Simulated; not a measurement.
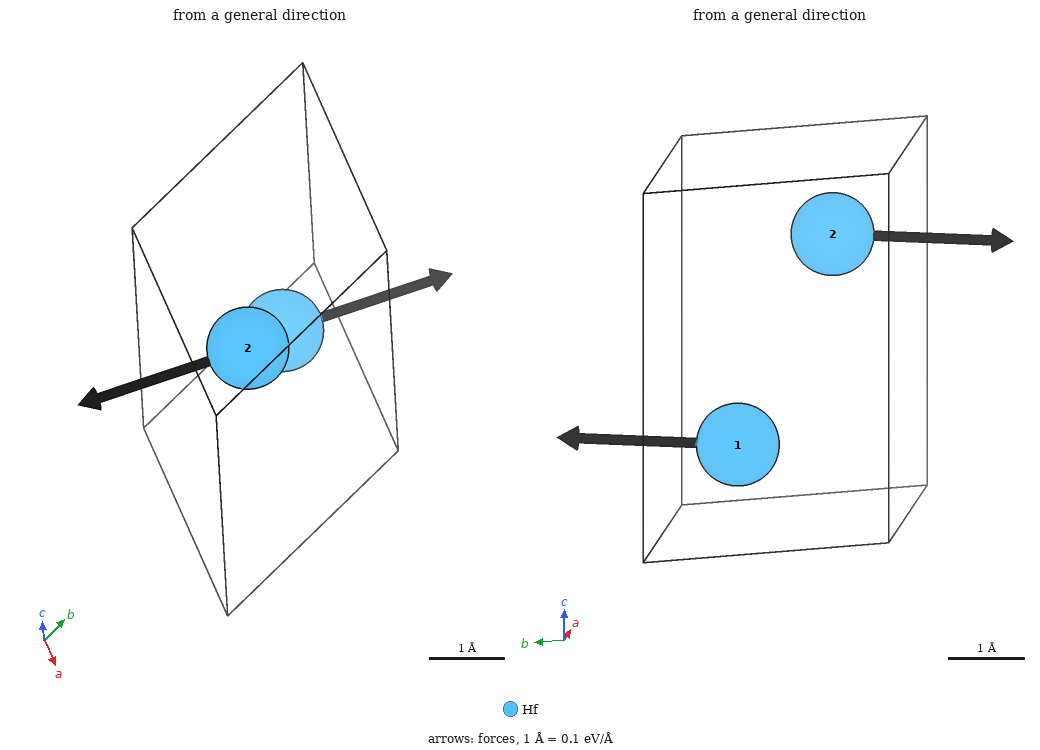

This spheres-only model is shown from two general directions. The lines enclose the simulation cell; boundary atoms appear with their images. The arrows are the computed forces on the atoms.

System: Hf. The numbers come from DFT PBEsol, scalar-relativistic, plane waves, PAW, using plane waves up to 420 eV, Brillouin-zone sampling on an 18×18×10 mesh, Gaussian smearing of 0.15 eV, no spin polarisation.

Are the atoms in equilibrium?

No. The atoms still feel forces of up to about 0.19 eV/Å, above a usual threshold of 0.01 to 0.03 eV/Å.

Where does the largest force act?

Hf1 and Hf2, about 0.19 eV/Å.

Its origin is a structure as deposited in the Crystallography Open Database. The cell was then strained or its atoms displaced on purpose. The program was used for an electronic-structure calculation on it.

Time and hardware: the PBEsol single point behind this (2 atoms in its input) took 41 s of wall time on one thread of Arm Neoverse V2, with a peak memory of 0.78 GiB. The host was shared, and the program was a development build.
